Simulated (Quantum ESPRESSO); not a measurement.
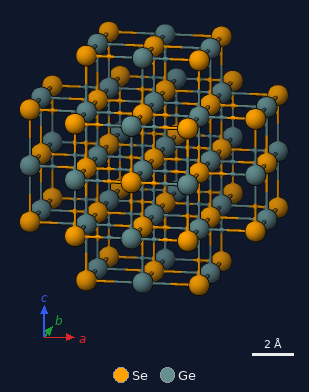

Starting structure of crystalline GeSe (set up in Fm-3m). A ball-and-stick model of the conventional cell (4 times the calculation's cell), seen slightly off an axis. Lengths and directions refer to the drawn axes.

The run lets cell and atoms move.

Computed with Quantum ESPRESSO, Kohn-Sham DFT of a periodic cell, PBE, SG15 PBE 1.2.

The input:
```
&CONTROL
  calculation = 'vc-relax'
  prefix = 'pwscf'
  outdir = './tmp'
  pseudo_dir = './pseudo'
  tprnfor = .true.
  tstress = .true.
  disk_io = 'low'
  nstep = 40
  forc_conv_thr = 0.0004
  etot_conv_thr = 1d-05
/
&SYSTEM
  ibrav = 0
  nat = 2
  ntyp = 2
  ecutwfc = 70
  nbnd = 16
  occupations = 'smearing'
  smearing = 'fd'
  degauss = 0.00367493
/
&ELECTRONS
  conv_thr = 4d-10
  electron_maxstep = 120
  mixing_beta = 0.5
/
&IONS
  ion_dynamics = 'bfgs'
/
&CELL
  cell_dynamics = 'bfgs'
  press = 0
  press_conv_thr = 0.3
/
ATOMIC_SPECIES
Se    78.9710 Se_ONCV_PBE-1.2.upf
Ge    72.6300 Ge_ONCV_PBE-1.2.upf
CELL_PARAMETERS angstrom
   0.0000000000    2.8084536552    2.8084536552
   2.8084536552    0.0000000000    2.8084536552
   2.8084536552    2.8084536552    0.0000000000
ATOMIC_POSITIONS angstrom
Se     2.8084536552    2.8084536552    2.8084536552
Ge     0.0000000000    0.0000000000    0.0000000000
K_POINTS automatic
8 8 8 0 0 0
```

Command:
```bash
OMP_NUM_THREADS=1 pw.x -in pw.in > pw.out
```

**Where does the relaxation end?**

No atom moves by more than 0.005 Å relative to the cell. The volume changes by +2.5 %, with a = b = c 5.617 → 5.663 Å (+0.8 %). Some distances before and after: Ge–Se 2.808 → 2.831 Å. The space group stays Fm-3m (No. 225). Over 4 geometry steps the energy falls by 5.0 meV per cell of the calculation. All forces vanish by symmetry, so only the cell relaxes. Pressure: 1.49 GPa at the start and 0.00 GPa at the end. The run took 110 s on 1 thread of Arm Neoverse V1, on a shared host, peak memory 0.07 GiB.

The version of Quantum ESPRESSO was 7.5.
